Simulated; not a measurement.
# LaGe3Rh: elastic constants, part 4 of 4

The task, for LaGe3Rh: relax the cell, tighten the relaxation for response calculations and get the elastic tensor.

DFT PBEsol, scalar-relativistic, plane waves, PAW. The steps go on from the part before.

## (5) Elastic constants, atoms relaxed

The input, input.yaml:

```yaml
crystal:
  lattice:
    - [-2.2014172416, 2.2014172416, 5.0024994447]
    - [2.2014172416, -2.2014172416, 5.0024994447]
    - [2.2014172416, 2.2014172416, -5.0024994447]
  atoms:
    - { symbol: La, position: [0.5799976876, 0.5799976876, 0.0] }
    - { symbol: Ge, position: [0.3418113391, 0.8418113391, 0.5] }
    - { symbol: Ge, position: [0.8418113391, 0.3418113391, 0.5] }
    - { symbol: Ge, position: [-0.0003720652, -0.0003720652, 0.0] }
    - { symbol: Rh, position: [0.2385442694, 0.2385442694, 0.0] }
basis:
  ecutwfc: 420
kpoints:
  mp_grid: { grid: [12, 12, 12] }
hamiltonian:
  xc: pbesol
scf:
  occupations: { method: fermi_dirac, width: 0.15 }
output:
  forces: true
  stress: true
  eigenvalues: true
elastic:
  mode: relaxed_ion
  amplitude: 0.005
  stencil: two_point
```

Run with:

```
dft run input.yaml --threads 2 --pin off --max-ram 5120MiB --backend cpu --events-out ev --progress --plain --runs-dir out
```

Log:

```text
Warning: RAYON_NUM_THREADS=2 ignored (pool sized by the plan → 2); use --threads N
band count auto-derived: 45 (N_el = 70.0; filled up to band 35; 42 by the electrons, moments and atoms)
Engine: dft, aarch64-unknown-linux-gnu
Pseudopotentials: kind: paw
Pseudopotential: La, paw, valence charge 11, recommended cutoff 420 eV (normal), La.paw
Pseudopotential: Ge, paw, valence charge 14, recommended cutoff 420 eV (normal), Ge.paw
Pseudopotential: Rh, paw, valence charge 17, recommended cutoff 420 eV (normal), Rh.paw
Functional definition: PBEsol
  exchange = pbesol_x
  correlation = pbesol_c
Crystal: 5 atoms, lattice volume = 96.973 Å³
Basis set: ecut = 420 eV, 1929 PW (Γ), exchange–correlation on 80×80×80 points (8 copies of the dense FFT grid, shifted against one another)
Bands: 45, of which v1, the nominal top of the filled ones, is band 35 counted from 1 (34 counted from 0)
Symmetry: 8 space group operations
Space group: I4mm (ITA 107), of the structure as read, at distance tolerance 4.6e-5 Å
k-points: 163 of 1728 (time reversal used)
Non-local potential: La, projectors of the file, l = 0: 3, l = 1: 2, l = 2: 2, l = 3: 3
Non-local potential: Ge, projectors of the file, l = 0: 2, l = 1: 2, l = 2: 3, l = 3: 1
Non-local potential: Rh, projectors of the file, l = 0: 3, l = 1: 2, l = 2: 2, l = 3: 1
PAW form: soft (Blöchl's): semilocal exchange-correlation on the pseudo side does not see the compensation charge
PAW frozen core: La, regenerated for the run's functional, and the local potential with it (the file was generated under x = pbe(κ = 0.804, μ = 0.2195149727645171), c = pbe(β = 0.06672455060314922))
PAW frozen core: Ge, regenerated for the run's functional, and the local potential with it (the file was generated under x = pbe(κ = 0.804, μ = 0.2195149727645171), c = pbe(β = 0.06672455060314922))
PAW frozen core: Rh, regenerated for the run's functional, and the local potential with it (the file was generated under x = pbe(κ = 0.804, μ = 0.2195149727645171), c = pbe(β = 0.06672455060314922))
PAW one-centre angular grid: La, 590 points (default); XC on 64 Gauss nodes
PAW one-centre angular grid: Ge, 590 points (default); XC on 64 Gauss nodes
PAW one-centre angular grid: Rh, 590 points (default); XC on 64 Gauss nodes
Initial density: superposition of atomic densities (neutral atoms: chi_scale 0, normalization atom), corrected by the library's trained network
Initial wavefunctions: pseudopotential atomic-orbital guess
Functional: x = pbesol(κ = 0.804, μ = 0.12345679012345678), c = pbesol(β = 0.046)
SCF iter   1: F=—  HF=-25264.669322 eV  |F-HF|=—  |Δ(HF+E_count)|=         —  Δρ=6.90e-3  dr2=6.39e-2  ethr=1.77e-3  ⟨swp⟩=5.8  Hψ=24110  notcnv=0
preconditioner: auto → Kerker (q_TF=auto, 2.584 Å⁻¹)  [metal: Δε(μ)=0.005 eV  Ē_g=17.487 eV  σ=0.150 eV  W_gap=0.01  n_scr=32 (ndim 8)  ℏωp=29.2 eV  f_vac=0.000  D(μ)=1.71/eV (n_scr^D=10)]
SCF iter   2: F=—  HF=-25264.662639 eV  |F-HF|=—  |Δ(HF+E_count)|=   6.68e-3  Δρ=2.74e-3  dr2=9.59e-3  ethr=9.12e-5  ⟨swp⟩=2.4  Hψ=13125  notcnv=0
SCF iter   3: F=—  HF=-25264.661807 eV  |F-HF|=—  |Δ(HF+E_count)|=   8.32e-4  Δρ=8.19e-4  dr2=7.02e-4  ethr=1.37e-5  ⟨swp⟩=2.0  Hψ=8846  notcnv=0
SCF iter   4: F=—  HF=-25264.661729 eV  |F-HF|=—  |Δ(HF+E_count)|=   7.80e-5  Δρ=3.02e-4  dr2=1.36e-4  ethr=1.00e-6  ⟨swp⟩=2.1  Hψ=12355  notcnv=0
SCF iter   5: F=—  HF=-25264.661696 eV  |F-HF|=—  |Δ(HF+E_count)|=   3.27e-5  Δρ=9.53e-5  dr2=1.41e-5  ethr=1.94e-7  ⟨swp⟩=2.0  Hψ=12270  notcnv=0
SCF iter   6: F=—  HF=-25264.661693 eV  |F-HF|=—  |Δ(HF+E_count)|=   2.91e-6  Δρ=2.90e-5  dr2=1.55e-6  ethr=2.01e-8  ⟨swp⟩=2.3  Hψ=12814  notcnv=0
SCF iter   7: F=—  HF=-25264.661694 eV  |F-HF|=—  |Δ(HF+E_count)|=   1.34e-6  Δρ=7.95e-6  dr2=8.41e-8  ethr=2.22e-9  ⟨swp⟩=2.1  Hψ=10725  notcnv=0
SCF iter   8: F=—  HF=-25264.661694 eV  |F-HF|=—  |Δ(HF+E_count)|=   7.36e-9  Δρ=3.18e-6  dr2=8.84e-9  ethr=1.20e-10  ⟨swp⟩=2.0  Hψ=12263  notcnv=0
SCF iter   9: F=—  HF=-25264.661694 eV  |F-HF|=—  |Δ(HF+E_count)|=   5.89e-9  Δρ=1.50e-6  dr2=2.02e-9  ethr=1.26e-11  ⟨swp⟩=2.0  Hψ=12466  notcnv=0
SCF iter  10: F=—  HF=-25264.661694 eV  |F-HF|=—  |Δ(HF+E_count)|=   1.22e-9  Δρ=4.30e-7  dr2=2.57e-10  ethr=2.88e-12  ⟨swp⟩=2.0  Hψ=12336  notcnv=0
SCF iter  11: F=—  HF=-25264.661694 eV  |F-HF|=—  |Δ(HF+E_count)|=  2.91e-11  Δρ=1.67e-7  dr2=2.41e-11  ethr=3.67e-13 (applied; sched 1.00e-12)  ⟨swp⟩=2.0  Hψ=12164  notcnv=0
SCF iter  12: F=—  HF=-25264.661694 eV  |F-HF|=—  |Δ(HF+E_count)|=  7.28e-12  Δρ=6.79e-8  dr2=1.84e-12  ethr=3.45e-14 (applied; sched 1.00e-12)  ⟨swp⟩=2.0  Hψ=12805  notcnv=0
SCF iter  13: F=—  HF=-25264.661694 eV  |F-HF|=—  |Δ(HF+E_count)|=    0.00e0  Δρ=2.58e-8  dr2=3.10e-13  ethr=2.63e-15 (applied; sched 1.00e-12)  ⟨swp⟩=2.0  Hψ=11187  notcnv=0
SCF iter  14: F=-25264.661694 eV  HF=-25264.661694 eV  |F-HF|=7.28e-12  |Δ(HF+E_count)|=  7.28e-12  Δρ=7.89e-9  dr2=3.81e-14  ethr=1.00e-12  ⟨swp⟩=4.3  Hψ=25312  notcnv=0
SCF 1 converged in 14 iterations: F = -25264.661694 eV  dr2 = 3.81e-14
relax step   1: F+E_penalty+E_count = -25264.66169430 eV  Δ(F+E_penalty+E_count) = +0.000e0 eV  max|allowed force component| = 2.056e-4 eV/Å  Δτ_max = 0.0000 Å  (14 SCF iters, accepted)
[... from here on, the SCF cycles and remarks between the steps are left out ...]
relax step   2: F+E_penalty+E_count = -25264.66169430 eV  Δ(F+E_penalty+E_count) = -2.226e-9 eV  max|allowed force component| = 2.687e-5 eV/Å  Δτ_max = 0.0000 Å  (10 SCF iters, accepted)
relax step   1: F+E_penalty+E_count = -25264.66014032 eV  Δ(F+E_penalty+E_count) = +0.000e0 eV  max|allowed force component| = 4.591e-2 eV/Å  Δτ_max = 0.0000 Å  (14 SCF iters, accepted)
relax step   2: F+E_penalty+E_count = -25264.66029570 eV  Δ(F+E_penalty+E_count) = -1.554e-4 eV  max|allowed force component| = 8.674e-3 eV/Å  Δτ_max = 0.0041 Å  (11 SCF iters, accepted)
relax step   3: F+E_penalty+E_count = -25264.66029883 eV  Δ(F+E_penalty+E_count) = -3.129e-6 eV  max|allowed force component| = 1.923e-4 eV/Å  Δτ_max = 0.0005 Å  (10 SCF iters, accepted)
relax step   4: F+E_penalty+E_count = -25264.66029883 eV  Δ(F+E_penalty+E_count) = -3.594e-9 eV  max|allowed force component| = 8.629e-5 eV/Å  Δτ_max = 0.0000 Å  (11 SCF iters, accepted)
relax step   5: F+E_penalty+E_count = -25264.66029883 eV  Δ(F+E_penalty+E_count) = -6.767e-10 eV  max|allowed force component| = 6.388e-7 eV/Å  Δτ_max = 0.0000 Å  (10 SCF iters, accepted)
relax step   1: F+E_penalty+E_count = -25264.66018942 eV  Δ(F+E_penalty+E_count) = +0.000e0 eV  max|allowed force component| = 4.332e-2 eV/Å  Δτ_max = 0.0000 Å  (15 SCF iters, accepted)
relax step   2: F+E_penalty+E_count = -25264.66033267 eV  Δ(F+E_penalty+E_count) = -1.432e-4 eV  max|allowed force component| = 1.698e-3 eV/Å  Δτ_max = 0.0042 Å  (12 SCF iters, accepted)
relax step   3: F+E_penalty+E_count = -25264.66033298 eV  Δ(F+E_penalty+E_count) = -3.068e-7 eV  max|allowed force component| = 5.659e-5 eV/Å  Δτ_max = 0.0002 Å  (8 SCF iters, accepted)
relax step   4: F+E_penalty+E_count = -25264.66033298 eV  Δ(F+E_penalty+E_count) = -1.746e-10 eV  max|allowed force component| = 1.144e-5 eV/Å  Δτ_max = 0.0000 Å  (9 SCF iters, accepted)
relax step   1: F+E_penalty+E_count = -25264.66008172 eV  Δ(F+E_penalty+E_count) = +0.000e0 eV  max|allowed force component| = 7.545e-2 eV/Å  Δτ_max = 0.0000 Å  (14 SCF iters, accepted)
relax step   2: F+E_penalty+E_count = -25264.66037083 eV  Δ(F+E_penalty+E_count) = -2.891e-4 eV  max|allowed force component| = 1.631e-2 eV/Å  Δτ_max = 0.0077 Å  (12 SCF iters, accepted)
relax step   3: F+E_penalty+E_count = -25264.66039571 eV  Δ(F+E_penalty+E_count) = -2.488e-5 eV  max|allowed force component| = 7.858e-4 eV/Å  Δτ_max = 0.0025 Å  (11 SCF iters, accepted)
relax step   4: F+E_penalty+E_count = -25264.66039579 eV  Δ(F+E_penalty+E_count) = -8.230e-8 eV  max|allowed force component| = 3.604e-5 eV/Å  Δτ_max = 0.0001 Å  (8 SCF iters, accepted)
relax step   1: F+E_penalty+E_count = -25264.66011577 eV  Δ(F+E_penalty+E_count) = +0.000e0 eV  max|allowed force component| = 6.978e-2 eV/Å  Δτ_max = 0.0000 Å  (14 SCF iters, accepted)
relax step   2: F+E_penalty+E_count = -25264.66040481 eV  Δ(F+E_penalty+E_count) = -2.890e-4 eV  max|allowed force component| = 4.934e-3 eV/Å  Δτ_max = 0.0057 Å  (12 SCF iters, accepted)
relax step   3: F+E_penalty+E_count = -25264.66040623 eV  Δ(F+E_penalty+E_count) = -1.419e-6 eV  max|allowed force component| = 4.888e-5 eV/Å  Δτ_max = 0.0004 Å  (9 SCF iters, accepted)
relax step   1: F+E_penalty+E_count = -25264.66118787 eV  Δ(F+E_penalty+E_count) = +0.000e0 eV  max|allowed force component| = 5.370e-2 eV/Å  Δτ_max = 0.0000 Å  (13 SCF iters, accepted)
relax step   2: F+E_penalty+E_count = -25264.66131142 eV  Δ(F+E_penalty+E_count) = -1.236e-4 eV  max|allowed force component| = 1.421e-2 eV/Å  Δτ_max = 0.0033 Å  (11 SCF iters, accepted)
relax step   3: F+E_penalty+E_count = -25264.66132230 eV  Δ(F+E_penalty+E_count) = -1.088e-5 eV  max|allowed force component| = 2.182e-3 eV/Å  Δτ_max = 0.0012 Å  (10 SCF iters, accepted)
relax step   4: F+E_penalty+E_count = -25264.66132284 eV  Δ(F+E_penalty+E_count) = -5.449e-7 eV  max|allowed force component| = 6.346e-4 eV/Å  Δτ_max = 0.0002 Å  (9 SCF iters, accepted)
relax step   5: F+E_penalty+E_count = -25264.66132292 eV  Δ(F+E_penalty+E_count) = -8.051e-8 eV  max|allowed force component| = 5.991e-5 eV/Å  Δτ_max = 0.0001 Å  (11 SCF iters, accepted)
relax step   6: F+E_penalty+E_count = -25264.66132293 eV  Δ(F+E_penalty+E_count) = -2.292e-10 eV  max|allowed force component| = 1.004e-5 eV/Å  Δτ_max = 0.0000 Å  (10 SCF iters, accepted)
relax step   1: F+E_penalty+E_count = -25264.66118787 eV  Δ(F+E_penalty+E_count) = +0.000e0 eV  max|allowed force component| = 5.370e-2 eV/Å  Δτ_max = 0.0000 Å  (13 SCF iters, accepted)
relax step   2: F+E_penalty+E_count = -25264.66132289 eV  Δ(F+E_penalty+E_count) = -1.350e-4 eV  max|allowed force component| = 4.797e-4 eV/Å  Δτ_max = 0.0046 Å  (10 SCF iters, accepted)
relax step   3: F+E_penalty+E_count = -25264.66132293 eV  Δ(F+E_penalty+E_count) = -3.916e-8 eV  max|allowed force component| = 2.755e-5 eV/Å  Δτ_max = 0.0001 Å  (12 SCF iters, accepted)
relax step   1: F+E_penalty+E_count = -25264.66130621 eV  Δ(F+E_penalty+E_count) = +0.000e0 eV  max|allowed force component| = 2.671e-4 eV/Å  Δτ_max = 0.0000 Å  (13 SCF iters, accepted)
relax step   2: F+E_penalty+E_count = -25264.66130622 eV  Δ(F+E_penalty+E_count) = -4.882e-9 eV  max|allowed force component| = 7.132e-5 eV/Å  Δτ_max = 0.0000 Å  (11 SCF iters, accepted)
relax step   3: F+E_penalty+E_count = -25264.66130622 eV  Δ(F+E_penalty+E_count) = -4.657e-10 eV  max|allowed force component| = 1.842e-6 eV/Å  Δτ_max = 0.0000 Å  (10 SCF iters, accepted)
relax step   1: F+E_penalty+E_count = -25264.66130621 eV  Δ(F+E_penalty+E_count) = +0.000e0 eV  max|allowed force component| = 2.672e-4 eV/Å  Δτ_max = 0.0000 Å  (12 SCF iters, accepted)
relax step   2: F+E_penalty+E_count = -25264.66130622 eV  Δ(F+E_penalty+E_count) = -4.697e-9 eV  max|allowed force component| = 7.838e-5 eV/Å  Δτ_max = 0.0000 Å  (11 SCF iters, accepted)
relax step   3: F+E_penalty+E_count = -25264.66130622 eV  Δ(F+E_penalty+E_count) = -6.148e-10 eV  max|allowed force component| = 2.036e-5 eV/Å  Δτ_max = 0.0000 Å  (10 SCF iters, accepted)
iter 1 solved again at ethr=1.00e-12 eV; its pass at ethr=3.10e-3 eV (dr2=2.79e-12 eV) is discarded
SCF iter   1: F=—  HF=-25264.661308 eV  |F-HF|=—  |Δ(HF+E_count)|=         —  Δρ=8.19e-8  dr2=3.07e-12  ethr=1.00e-12  ⟨swp⟩=2.3  Hψ=52656  notcnv=0
SCF iter   2: F=—  HF=-25264.661306 eV  |F-HF|=—  |Δ(HF+E_count)|=   1.39e-6  Δρ=3.51e-8  dr2=4.98e-13  ethr=4.39e-15 (applied; sched 1.00e-12)  ⟨swp⟩=3.0  Hψ=31563  notcnv=0
SCF iter   3: F=—  HF=-25264.661306 eV  |F-HF|=—  |Δ(HF+E_count)|=  7.28e-12  Δρ=2.45e-8  dr2=2.48e-13  ethr=7.11e-16 (applied; sched 1.00e-12)  ⟨swp⟩=1.6  Hψ=12936  notcnv=0
SCF iter   4: F=—  HF=-25264.661306 eV  |F-HF|=—  |Δ(HF+E_count)|=    0.00e0  Δρ=1.59e-8  dr2=1.13e-13  ethr=3.54e-16 (applied; sched 1.00e-12)  ⟨swp⟩=1.8  Hψ=13163  notcnv=0
iter 5 did not close the SCF: its close was put off for the readings that it lacked (scf_convergence_deferred on its scf_iter line)
SCF iter   5: F=-25264.661306 eV  HF=-25264.661306 eV  |F-HF|=0.00e0  |Δ(HF+E_count)|=    0.00e0  Δρ=1.18e-8  dr2=6.41e-14  ethr=1.61e-16 (applied; sched 1.00e-12)  ⟨swp⟩=1.7  Hψ=13243  notcnv=0
iter 6 did not close the SCF: its close was put off for the readings that it lacked (scf_convergence_deferred on its scf_iter line)
SCF iter   6: F=-25264.661306 eV  HF=-25264.661306 eV  |F-HF|=0.00e0  |Δ(HF+E_count)|=    0.00e0  Δρ=9.99e-9  dr2=4.56e-14  ethr=1.43e-16 (applied; sched 1.00e-12)  ⟨swp⟩=1.1  Hψ=12635  notcnv=0
iter 7 did not close the SCF: its close was put off for the readings that it lacked (scf_convergence_deferred on its scf_iter line)
SCF iter   7: F=-25264.661306 eV  HF=-25264.661306 eV  |F-HF|=3.64e-12  |Δ(HF+E_count)|=  7.28e-12  Δρ=6.91e-9  dr2=2.19e-14  ethr=1.43e-16 (applied; sched 1.00e-12)  ⟨swp⟩=1.0  Hψ=12618  notcnv=0
iter 8 did not close the SCF: its close was put off for the readings that it lacked (scf_convergence_deferred on its scf_iter line)
SCF iter   8: F=-25264.661306 eV  HF=-25264.661306 eV  |F-HF|=7.28e-12  |Δ(HF+E_count)|=  7.28e-12  Δρ=6.23e-9  dr2=1.78e-14  ethr=1.43e-16 (applied; sched 1.00e-12)  ⟨swp⟩=1.0  Hψ=12605  notcnv=0
SCF iter   9: F=-25264.661306 eV  HF=-25264.661306 eV  |F-HF|=7.28e-12  |Δ(HF+E_count)|=  7.28e-12  Δρ=4.31e-9  dr2=8.52e-15  ethr=1.00e-12  ⟨swp⟩=2.0  Hψ=35102  notcnv=0
SCF 42 converged in 9 iterations: F = -25264.661306 eV  dr2 = 8.52e-15
SCF converged after 14 iterations
Free energy (F): -25264.661694 eV
Harris-Foulkes:  -25264.661694 eV  (|F-HF|=0.00e0)
Internal energy: -25264.535865 eV  (E = F + TS)
E sigma→0 (E₀):  -25264.598780 eV
Entropy (-TS):   -0.125829 eV (-25.166 meV/atom)
Fermi energy:    13.908016 eV
--- Per-component energies (eV) ---
  E_band       = -464.011953
  E_kinetic    = 1105.612207
  E_local      = -9453.264603  (includes V_loc(G=0)·N_el)
  E_nonlocal   = 1713.322914
  E_hartree    = 4034.639940
  E_xc         = -587.602165
  E_vxc        = -624.313070  (∫ρ·V_xc dr)
  E_paw        = -14789.367365  (= ΣΔE_a)
  E_vpaw       = -1274.650943  (= ΣTr[D̂ρ^β])
  E_aug_tail   = 0.001662  (compensation charges beyond the density's cutoff)
  E_ewald      = -7291.077973
  E_core_change = 3.199518  (= ΣΔE_core)
  E_smearing   = -0.125829  (= −TS)
  E_closure    = 0.000000  (closes the sum)
  Σ components = -25264.661694   (vs F -25264.661694, Δ=0.00e0)
--- Forces (eV/Å), atoms counted from 1 ---
  atom   1  La    -0.00000000     0.00000000     0.00002686
  atom   2  Ge     0.00000000    -0.00000000    -0.00001067
  atom   3  Ge    -0.00000000     0.00000000    -0.00001067
  atom   4  Ge     0.00000000    -0.00000000    -0.00001373
  atom   5  Rh    -0.00000000     0.00000000     0.00000823
  max |Σ_I F_I| component: 2.01e-8 eV/Å
--- Stress (GPa, compression-positive) ---
        0.001224       0.000000       0.000000
        0.000000       0.001224       0.000000
        0.000000      -0.000000      -0.000277
  P = ⅓ Tr σ = 0.0007 GPa (0.007 kbar)
--- Band table (eV; the first three rows and the last of 163) ---
  k-point 0: bands = ["-64.5748", "-32.5474", "-32.5474", "-32.5339", "-18.7126", "-10.6859", "-10.6782", "-10.6555", "-10.6555", "-10.6427", "-10.5709", "-10.5628", "-10.5604", "-10.5499", "-10.5499", "-10.5217", "-10.4834", "-10.4812", "-10.4641", "-10.4641", "-2.5811", "-2.4012", "-2.4012", "1.9185", "6.6639", "6.7416", "9.1829", "9.1829", "10.4530", "10.7654", "11.2177", "11.4292", "12.3648", "12.3648", "14.0469", "14.0469", "14.8466", "15.2532", "15.8958", "15.9206", "15.9206", "16.0760", "16.1084", "16.5354", "16.5354"]
[... 3 lines left out ...]
--- Elastic constants: 4 strain directions × 2 members + reference (group order 8) ---
  dense FFT box of the reference and of every strained cell: 40×40×40
  strains applied: 11, 33, 23, 12; error gains: componentwise 1.00 (the most a stress slope's error grows in a printed constant), spectral 1.41 (1 for all six strains in a standard setting)
  reference relaxed by the batch: 2 steps; max|allowed force component| 2.06e-4 eV/Å at the deck's positions, 2.69e-5 at the last accepted step, 2.69e-5 by the solve of record
  largest displacement 1.5e-5 Å; the constants are those of the deck's cell at these positions:
  atoms:
    - { symbol: La, position: [0.579997925482476, 0.579997925482476, 1.0502565868425497e-22] }
    - { symbol: Ge, position: [0.3418121025111307, 0.8418121025111307, 0.5] }
    - { symbol: Ge, position: [0.8418121025111307, 0.3418121025111307, 0.5] }
    - { symbol: Ge, position: [-0.0003735859456925326, -0.0003735859456925326, -6.71412711162473e-22] }
    - { symbol: Rh, position: [0.23854402544095535, 0.23854402544095535, -1.0770847777053846e-22] }
  C = ∂σ_k/∂η_j (tension-positive GPa; Voigt order 11 22 33 23 13 12):
       181.995     65.982     77.212      0.000     -0.000     -0.000
        65.982    181.995     77.212      0.000     -0.000      0.000
        77.235     77.235    170.913     -0.000     -0.000     -0.000
        -0.000     -0.000     -0.000     48.889     -0.000      0.000
         0.000      0.000      0.000     -0.000     48.889     -0.000
        -0.000      0.000     -0.000     -0.000      0.000     51.017
  reference stress σ⁰ (GPa):     -0.001     -0.001      0.000      0.000     -0.000     -0.000
  C* (energy form; C + prestress term) asymmetry max|C*_kj − C*_jk| = 2.432e-2 GPa — a small one proves nothing (zero by symmetry where the batch's group is 432, −43m or m−3m); a large one is finite-difference/SCF noise where every solve meets its electron count
  moduli (Voigt/Reuss/Hill, GPa): K = 108.42/108.42/108.42   G = 50.72/50.45/50.59   E = 131.33   ν = 0.298
  mechanically stable: yes (min eigenvalue of sym C = 48.89 GPa)
  the stresses are not corrected for the forces that the relaxations left standing (`elastic.f_tol`)
  strain η (Voigt 11):  stress-route row diagonal C_11 = 181.99 GPa, energy-path curvature d²(F+E_count+ΔE)/dδ²/Ω₀ = 181.90 GPa
         δ    σ_11 (GPa)             F (eV)   n_scf  n_hpsi   n_pw
    -5.000e-3      -0.9232      -25264.6602988       9  200482   1917   relax 5 steps, max|allowed force component| 6.39e-7 eV/Å
     5.000e-3       0.8968      -25264.6603330       9  198652   1932   relax 4 steps, max|allowed force component| 1.14e-5 eV/Å
  strain η (Voigt 33):  stress-route row diagonal C_33 = 170.91 GPa, energy-path curvature d²(F+E_count+ΔE)/dδ²/Ω₀ = 170.86 GPa
         δ    σ_33 (GPa)             F (eV)   n_scf  n_hpsi   n_pw
    -5.000e-3      -0.8636      -25264.6603958       9  115233   1920   relax 4 steps, max|allowed force component| 3.60e-5 eV/Å
     5.000e-3       0.8455      -25264.6604062       8  109625   1936   relax 3 steps, max|allowed force component| 4.89e-5 eV/Å
  strain η (Voigt 23):  stress-route row diagonal C_44 = 48.89 GPa, energy-path curvature d²(F+E_count+ΔE)/dδ²/Ω₀ = 48.78 GPa
         δ    σ_23 (GPa)             F (eV)   n_scf  n_hpsi   n_pw
    -5.000e-3      -0.2444      -25264.6613229       9  340685   1926   relax 6 steps, max|allowed force component| 1.00e-5 eV/Å
     5.000e-3       0.2445      -25264.6613229       9  341158   1926   relax 3 steps, max|allowed force component| 2.76e-5 eV/Å
  strain η (Voigt 12):  stress-route row diagonal C_66 = 51.02 GPa, energy-path curvature d²(F+E_count+ΔE)/dδ²/Ω₀ = 51.02 GPa
         δ    σ_12 (GPa)             F (eV)   n_scf  n_hpsi   n_pw
    -5.000e-3      -0.2551      -25264.6613062       9  200540   1929   relax 3 steps, max|allowed force component| 1.84e-6 eV/Å
     5.000e-3       0.2551      -25264.6613062       9  199959   1929   relax 3 steps, max|allowed force component| 2.04e-5 eV/Å
```

It took 65 min on 2 threads of Arm Neoverse V1, shared host; peak memory 1.8 GiB.

What follows for a polycrystal (Hill averages; density 7.872 g/cm³):

| quantity | value |
| --- | --- |
| bulk modulus B | 108.4 GPa |
| shear modulus G | 50.6 GPa |
| B/G | 2.14 |
| universal anisotropy index | 0.03 |
| sound speeds v_l, v_t | 4727, 2535 m/s |
| Debye temperature Θ | 314 K |

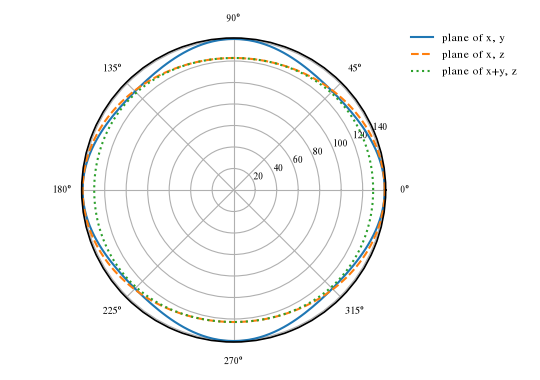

Young's modulus (GPa, as the radius) by direction in planes through the Cartesian axes; the angle runs from the first direction named to the second, and planes that repeat another are left out.

## (6) Outcome

The summary covers parts 1 to 4. Changes of volume or cell count from the first structure of part 1.

| quantity | value |
| --- | --- |
| relaxed cell (conventional) | a = 4.403 Å, b = 4.403 Å, c = 10.005 Å, α = 90.00°, β = 90.00°, γ = 90.00° |
| space group (0.01 Å) | I4mm (No. 107) |
| volume | 19.39 Å³/atom |
| C11, C12, C44 (relaxed-ion) | 182, 66, 49 GPa |
| C33, C13, C66 (relaxed-ion) | 171, 77, 51 GPa |
| B, G, E (Hill) (relaxed-ion) | 108, 51, 131 GPa |
| Poisson ratio (relaxed-ion) | 0.30 |
| Debye temperature | 314 K |

The relaxed volume is 2.3 % smaller than at the start. It is stable against strain: the least eigenvalue of C is 49 GPa. B/G = 2.14 lies over 1.75, which by Pugh's rule of thumb suggests ductile behaviour; the elastic response is close to isotropic. Measured Debye temperature of LaGe3Rh: 341 K (“Discovery of Superconductivity and Electron-Phonon Drag in the Non-Centrosymmetric Weyl Semimetal LaRhGe3”, 2023, arxiv:2311.11402). This calculation gives 314 K (-8.0 %). 2 values of this kind are on record (296 to 341 K); this one was drawn at random, those with a stated uncertainty first. Spin-orbit coupling is left out for La.
